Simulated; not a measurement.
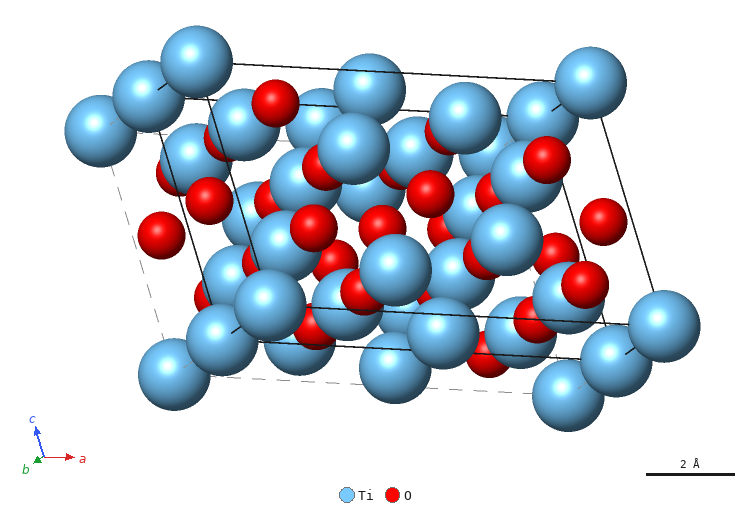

Spheres-only representation of a periodic structure, projected from a general direction. The conventional unit cell (solid box) is repeated to 1×2×1 cells.

In words:

- Its composition is TiO.
- The atoms follow space group C2/m (No. 12); the Bravais lattice is base-centred monoclinic.
- Content of the cell: 10 Ti, 10 O (Z = 10).

Provenance: a structure as deposited in the Crystallography Open Database. Earlier steps of the study, as a rule a relaxation of our own, may have changed the cell and positions, so they can lie some per cent off the listed ones. A calculation with the program used it as input.

Cost: a run of the PBE single point behind this (10 atoms in its input) took 19 s of wall time on 4 threads of Arm Neoverse V2, with a peak memory of 1.1 GiB. The host was shared, and the program was a development build.
